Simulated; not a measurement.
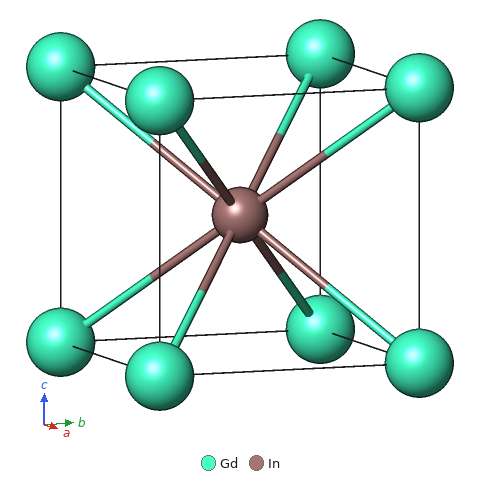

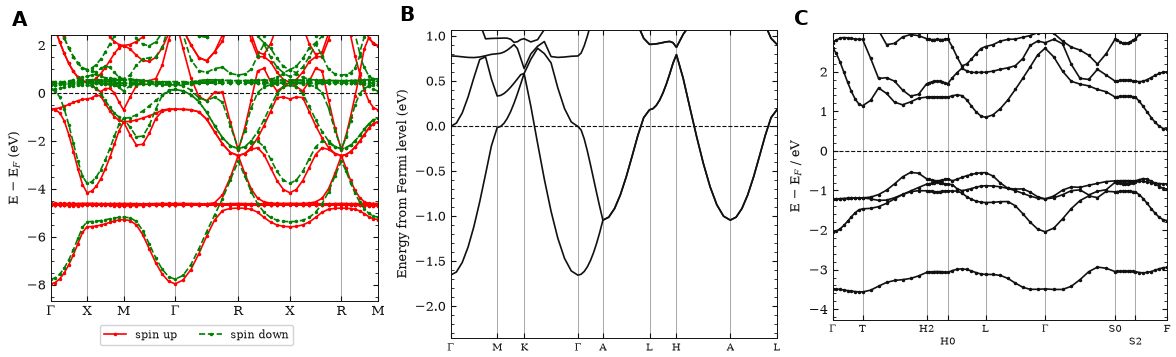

The first picture shows a structure, the second three computed band structures of different materials (energies from the Fermi level, put mid-gap where there is a gap). The structure was calculated with DFT, PBEsol, all-electron PAW with datasets made for the crystal, scalar-relativistic, spin-polarised.

Which plot belongs to the structure shown?

A. The structure is GdIn, space group Pm-3m, 2 atoms in the cell, and the calculation gives a metal. The others: B is Cs, space group P6_3/mmc (No. 194), 2 atoms in the cell (PBE, metal); C is Ba₂HN, space group R-3m (No. 166), 4 atoms in the cell (PBE, gap 1.1 eV).

Timing: 3 timed runs behind this (inputs of 2 to 4 atoms) took 15 to 35 s of wall time each, on one thread (processor not recorded). The program was a development build.
